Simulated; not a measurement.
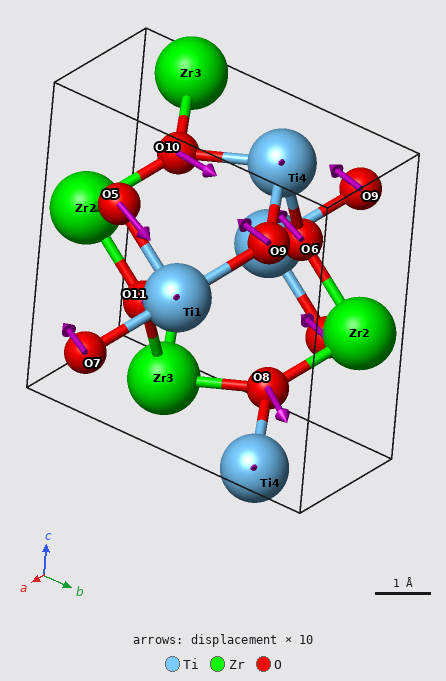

A relaxation of crystalline ZrTiO₄ (set up in I4_1md). The starting structure is drawn; purple arrows show the displacements, magnified 10 times.

Style: ball-and-stick. Shown: the cell of the calculation, slightly off an axis.

Case: 2 of 4 Ti sites taken by Zr, cell and atoms relaxed.

Method: DFT r2SCAN, scalar-relativistic, plane waves, PAW. Set-up: plane-wave cutoff 500 eV; k-point mesh 6 × 6 × 6; occupations gaussian; smearing width 0.02 eV; no spin polarisation; cell and atoms relaxed; force threshold 0.015 eV/Å; at most 60 steps.

Atoms of which element are displaced furthest, and by how much?

Oxygen: up to 0.10 Å, against 0.01 Å for titanium.

What happened in the run?

The largest moves relative to the cell, 0.10 Å, are those of O atoms. Largest moves by element: O 0.10 Å, Ti 0.01 Å, Zr 0.01 Å. The drawn cell changes as follows: a = b = c 5.660 → 5.664 Å (+0.1 %); the volume changes by +0.2 %. Among the contacts that change: O–Ti 2.027 → 1.933 Å, O–Zr 2.027 → 2.103 Å, O–Ti 2.027 → 1.973 Å, O–Zr 2.042 → 2.068 Å. Bond angles that change, for instance: O–Zr–O 180.0° → 174.1°, Zr–O–Zr 130.0° → 124.7°, O–Ti–O 180.0° → 175.3°. The space group stays I4_1md (No. 109). After 6 accepted moves (7 points after the start) the energy has fallen by 0.836 eV per cell of the calculation. The largest force component goes from 2 to 0.0059 eV/Å. The pressure goes from 3.41 to 0.00 GPa. At 1 point the geometry stayed and the basis and grid were re-selected for the new cell (energy shift of 0.2 meV per cell of the calculation at most each time).

Cost: the r2SCAN cell relaxation behind this (12 atoms in its input) needed 2.9 min (wall time) on 2 threads of Arm Neoverse V2, with a peak memory of 0.87 GiB. The command was `dft run input.yaml --threads 2 --pin off --max-ram 5120MiB --backend cpu --events-out ev --progress --plain --runs-dir out`. The host was shared, so the time is rough. The program was a development build.
